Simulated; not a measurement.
System: MgO, space group P6_3/mmc (No. 194).

The given structure:
```xyz
4
Lattice="3.4864 0.0000 0.0000 -1.7432 3.0193 0.0000 0.0000 0.0000 4.1780" Properties=species:S:1:pos:R:3 pbc="T T T"
Mg    1.7432    1.0064    3.1335
Mg    0.0000    2.0129    1.0445
O     1.7432    1.0064    1.0445
O     0.0000    2.0129    3.1335
```

Computed with an electronic-structure code: all atoms of one element of a crystal moved along a line, all else fixed, by plane-wave density functional theory with PAW datasets, free energies less that of the undisturbed cell, pressure positive in compression; scalar-relativistic. Level: r2SCAN, no spin polarisation.

- wave cutoff: 500 eV
- k mesh: 6×6×6
- occupations: cold smearing
- smearing width: 0.02 eV
- k shift: (0, 0, 0) (mesh steps)
- start: as given
- moved element: Mg
- direction: (0.5774, 0.5774, 0.5774) (Cartesian unit vector)

The points at displacement −0.075, −0.025, 0.05 and 0.1 follow from computed ones by symmetry.

Describe the result: the energy change, force along the direction (sum over moved atoms) and pressure against displacement. The displacement takes the values −0.1000, −0.0750, −0.0500, −0.0250, 0.0000, 0.0125, 0.0250, 0.0375, 0.0500, 0.0625, 0.0750, 0.0875, 0.1000 Å.

The energy rises on both sides of the starting structure, which is therefore the lowest of these points. The energy change is 0.0782 eV/cell at displacement −0.1000 Å and 0.0782 eV/cell at 0.1000 Å; the lowest computed point is at displacement 0.0000 Å (0.0000 eV/cell). The force along the direction (sum over moved atoms) falls from 1.57 eV/Å at displacement −0.1000 Å to −1.57 eV/Å at 0.1000 Å, and changes sign near 0.000 Å. The pressure goes from 0.973 GPa at displacement −0.1000 Å to 0.973 GPa at 0.1000 Å, not monotonically, with a low of 0.112 GPa at 0.0000 Å. The harmonic force constant k (E = k x²/2 near the start) is 15.6 eV/Å².

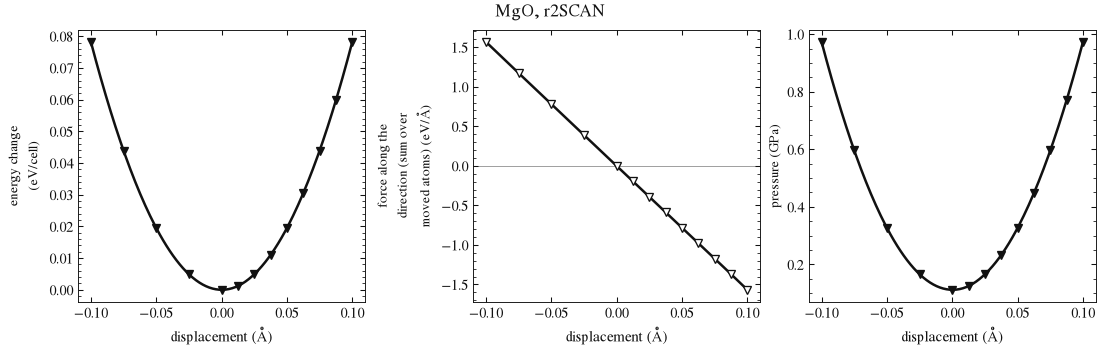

Note: reference crystal is not relaxed.

Timing: 9 of the runs behind this (r2SCAN single point; inputs of 4 atoms) took 6.3 to 31 s of wall time each (median 30 s), on one thread of AMD EPYC (Zen 3). Launch command: `dft run input.yaml --threads 1 --pin off --max-ram 2560MiB --backend cpu --events-out ev --progress --plain --runs-dir out`. The hosts were shared, so the times are rough. The program was a development build.
